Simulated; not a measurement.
**Cu$_{2}$WS$_{4}$: 8 runs along one coordinate**

System: Cu$_{2}$WS$_{4}$ (P-42m, 7 atoms in the cell).
Method: DFT PBE+D3(BJ), scalar-relativistic, plane waves, PAW, no spin polarisation.

The 8 runs differ only in the geometry, by a shift of atoms along one path in a fixed cell. The shift s is measured from run 5: S5 moves along the Cartesian direction (0.71, 0.71, 0.00), and S4, S6 and S7 with it in fixed proportion. The structure derives from a Materials Project entry.

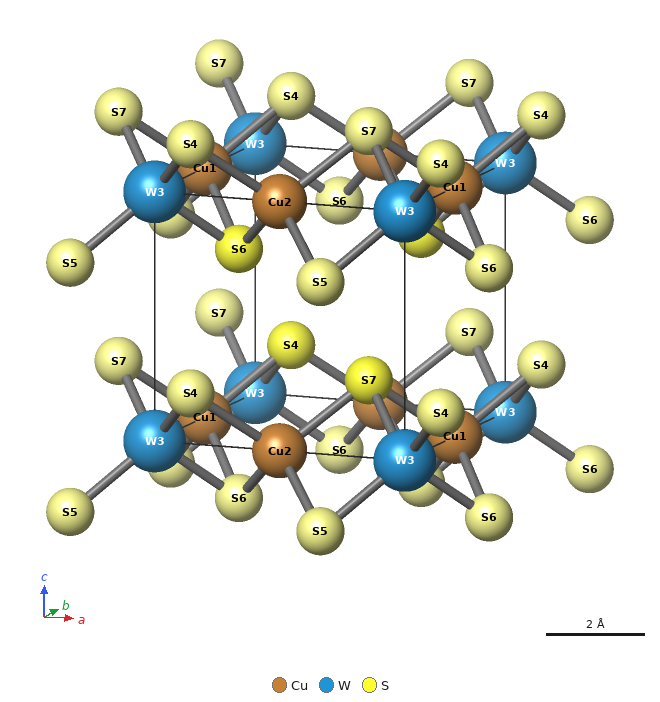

Figure 1. The structure of run 5 (ball-and-stick view of the cell of the calculation, seen slightly off an axis; neighbours outside the cell are drawn fainter; atoms are numbered from 1 in the order of the input).

**Input of run 5**
```yaml
crystal:
  lattice:
    - [5.5189628905, 0.0, 0.0]
    - [0.0, 5.5189628905, 0.0]
    - [0.0, 0.0, 5.1977823527]
  atoms:
    - { symbol: Cu, position: [0.0, 0.5, 0.0] }
    - { symbol: Cu, position: [0.5, 0.0, 0.0] }
    - { symbol: W, position: [0.0, 0.0, 0.0] }
    - { symbol: S, position: [0.2404208574, 0.7595791426, 0.2564612487] }
    - { symbol: S, position: [0.7595791426, 0.7595791426, 0.7435387513] }
    - { symbol: S, position: [0.2404208574, 0.2404208574, 0.7435387513] }
    - { symbol: S, position: [0.7595791426, 0.2404208574, 0.2564612487] }
basis:
  ecutwfc: 520.0
kpoints:
  mp_grid: { grid: [6, 6, 6] }
hamiltonian:
  xc: pbe
  dispersion: d3bj
scf:
  occupations: { method: gaussian, width: 0.05 }
output:
  forces: true
  stress: true
  eigenvalues: true
```

Command:
```bash
dft run input.yaml --threads 4 --pin off --max-ram 8192MiB --backend cpu --events-out ev --progress --plain --runs-dir out
```

Lattice vectors (Å) and fractional positions of run 5:
```
   5.518963    0.000000    0.000000
   0.000000    5.518963    0.000000
   0.000000    0.000000    5.197782
Cu  0.000000  0.500000  0.000000
Cu  0.500000  0.000000  0.000000
W   0.000000  0.000000  0.000000
S   0.240421  0.759579  0.256461
S   0.759579  0.759579  0.743539
S   0.240421  0.240421  0.743539
S   0.759579  0.240421  0.256461
```

Run 3 differs from it as follows:
```diff
-    - { symbol: S, position: [0.2404208574, 0.7595791426, 0.2564612487] }
-    - { symbol: S, position: [0.7595791426, 0.7595791426, 0.7435387513] }
-    - { symbol: S, position: [0.2404208574, 0.2404208574, 0.7435387513] }
-    - { symbol: S, position: [0.7595791426, 0.2404208574, 0.2564612487] }
+    - { symbol: S, position: [0.2581012489, 0.7418987511, 0.2564612487] }
+    - { symbol: S, position: [0.7418987511, 0.7418987511, 0.7435387513] }
+    - { symbol: S, position: [0.2581012489, 0.2581012489, 0.7435387513] }
+    - { symbol: S, position: [0.7418987511, 0.2581012489, 0.2564612487] }
```

**Results, with one run withheld**

```csv
run,shift s of S5 (Å),"free energy per atom, from the lowest run given (meV)",pressure (GPa),gap on the mesh (eV),force along the path (eV/Å)
1,−0.2760,339.66,−13.85,0.61,12.366
2,−0.2070,224.71,−12.62,0.79,10.904
3,−0.1380,?,?,?,?
4,−0.0689,49.38,−8.95,1.06,6.508
5,0.0000,0.00,−6.40,1.19,3.403
6,0.1380,11.85,0.49,1.24,−5.186
7,0.2069,90.26,4.97,1.21,−10.914
8,0.2760,230.82,10.25,1.18,−17.786
```

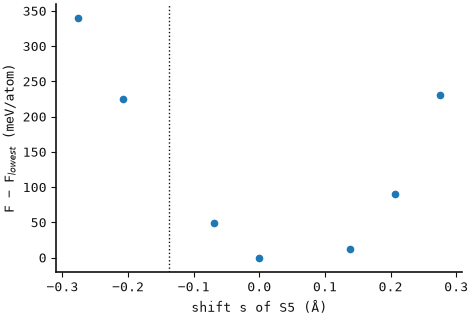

Figure 2. Free energy per atom of the runs given; the dotted line marks run 3.

Fit the runs given and predict run 3.

A cubic polynomial in the coordinate, fitted to the 7 runs given, misses them by at most 2.05 meV per atom. With x = s − 0.0099, it reads F = −5.9413 − 416.96 x + 3865.6 x² + 3880.8 x³ (meV per atom). At run 3 it gives 127.73 meV per atom, and the run itself gives 126.24. The slope of the fit gives a force −dF/ds of 9.140 eV/Å along the path (summed over the atoms that move), and the printed forces give 8.978 eV/Å. The fit has its minimum at s = 0.0600 Å. So low a polynomial doesn't follow these energies more closely. The gap on the mesh lies between 0.61 eV (run 1) and 1.24 eV (run 6); run 3 has 0.93 eV. These are gaps of this functional on this mesh, which can miss the band edges; they aren't the measured gap.

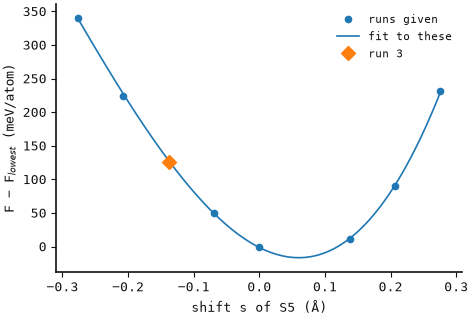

Figure 3. The fit and the withheld run.

**Output, shortened to warnings, some set-up lines, iterations and results (run 3)**
```
Basis set: ecut = 520 eV, 4263 PW (Γ), exchange–correlation on 90×90×80 points (8 copies of the dense FFT grid, shifted against one another)
Symmetry: 8 space group operations
k-points: 40 of 216 (time reversal used)
Initial density: superposition of atomic densities (neutral atoms: chi_scale 0, normalization atom), corrected by the library's trained network
[...]
SCF iter   1: F=—  HF=-27247.655648 eV  |F-HF|=—  |Δ(HF+E_count)|=         —  Δρ=1.94e-3  dr2=4.71e-3  ethr=1.77e-3  ⟨swp⟩=7.7  Hψ=7527  notcnv=0
SCF iter   2: F=—  HF=-27247.657427 eV  |F-HF|=—  |Δ(HF+E_count)|=   1.78e-3  Δρ=1.64e-3  dr2=2.68e-3  ethr=6.20e-6  ⟨swp⟩=2.0  Hψ=3329  notcnv=0  defer=2
SCF iter   3: F=—  HF=-27247.658477 eV  |F-HF|=—  |Δ(HF+E_count)|=   1.05e-3  Δρ=2.03e-3  dr2=5.29e-3  ethr=3.53e-6  ⟨swp⟩=2.0  Hψ=3218  notcnv=0
SCF iter   4: F=—  HF=-27247.657980 eV  |F-HF|=—  |Δ(HF+E_count)|=   4.97e-4  Δρ=2.75e-4  dr2=1.02e-4  ethr=3.53e-6  ⟨swp⟩=2.0  Hψ=2506  notcnv=0
SCF iter   5: F=—  HF=-27247.658019 eV  |F-HF|=—  |Δ(HF+E_count)|=   3.91e-5  Δρ=1.05e-4  dr2=2.29e-5  ethr=1.34e-7  ⟨swp⟩=2.0  Hψ=2577  notcnv=0
SCF iter   6: F=—  HF=-27247.658070 eV  |F-HF|=—  |Δ(HF+E_count)|=   5.05e-5  Δρ=5.39e-5  dr2=8.22e-6  ethr=3.02e-8  ⟨swp⟩=2.0  Hψ=2619  notcnv=0
SCF iter   7: F=—  HF=-27247.658070 eV  |F-HF|=—  |Δ(HF+E_count)|=   4.63e-7  Δρ=1.60e-5  dr2=6.93e-7  ethr=1.08e-8  ⟨swp⟩=2.1  Hψ=2389  notcnv=0
SCF iter   8: F=—  HF=-27247.658071 eV  |F-HF|=—  |Δ(HF+E_count)|=   4.60e-7  Δρ=1.33e-5  dr2=2.59e-7  ethr=9.12e-10  ⟨swp⟩=2.0  Hψ=2724  notcnv=0
SCF iter   9: F=-27247.658071 eV  HF=-27247.658071 eV  |F-HF|=7.49e-10  |Δ(HF+E_count)|=   6.99e-9  Δρ=1.53e-6  dr2=5.26e-9  ethr=1.32e-10  ⟨swp⟩=7.6  Hψ=6533  notcnv=0
SCF 1 converged in 9 iterations: F = -27247.658071 eV  dr2 = 5.26e-9
SCF converged after 9 iterations
Free energy (F): -27247.658071 eV
Harris-Foulkes:  -27247.658071 eV  (|F-HF|=7.49e-10)
Internal energy: -27247.658071 eV  (E = F + TS)
E sigma→0 (E₀):  -27247.658071 eV
Fermi energy:    6.686520 eV
--- Per-component energies (eV) ---
  E_band       = -1412.680226
  E_kinetic    = 1456.730368
  E_local      = -15224.891777  (includes V_loc(G=0)·N_el)
  E_nonlocal   = 899.383950
  E_hartree    = 6658.444803
  E_xc         = -825.021980
  E_vxc        = -806.890121  (∫ρ·V_xc dr)
  E_paw        = -14291.971486  (= ΣΔE_a)
  E_vpaw       = -1053.908628  (= ΣTr[D̂ρ^β])
  E_aug_tail   = 0.000210  (compensation charges beyond the density's cutoff)
  E_ewald      = -5918.250302
  E_disp       = -2.081858  (pairwise vdW)
  E_smearing   = -0.000000  (= −TS)
  E_closure    = -0.000000  (closes the sum)
  Σ components = -27247.658071   (vs F -27247.658071, Δ=0.00e0)
--- Forces (eV/Å), atoms counted from 1 ---
  atom   1  Cu     0.00000000     0.00000000     0.00000000
  atom   2  Cu    -0.00000000     0.00000000     0.00000000
  atom   3  W      0.00000000     0.00000000     0.00000000
  atom   4  S     -1.58706248     1.58706248    -1.57564435
  atom   5  S      1.58706248     1.58706248     1.57564435
  atom   6  S     -1.58706248    -1.58706248     1.57564435
  atom   7  S      1.58706248    -1.58706248    -1.57564435
  max |Σ_I F_I| component: 2.22e-16 eV/Å
--- Stress (GPa, compression-positive) ---
      -11.857970       0.000000       0.000000
        0.000000     -11.857970      -0.000000
        0.000000      -0.000000      -9.297919
  P = ⅓ Tr σ = -11.0046 GPa (-110.046 kbar)
```

Notes: Spin–orbit coupling is left out, which matters for W.

Run times: 8 timed runs behind this (PBE+D3(BJ) single point; inputs of 7 atoms) took 7.3 to 8.5 s of wall time each (median 8 s), on 4 threads of Arm Neoverse V2. The hosts were shared, so the times are rough. The program was a development build.
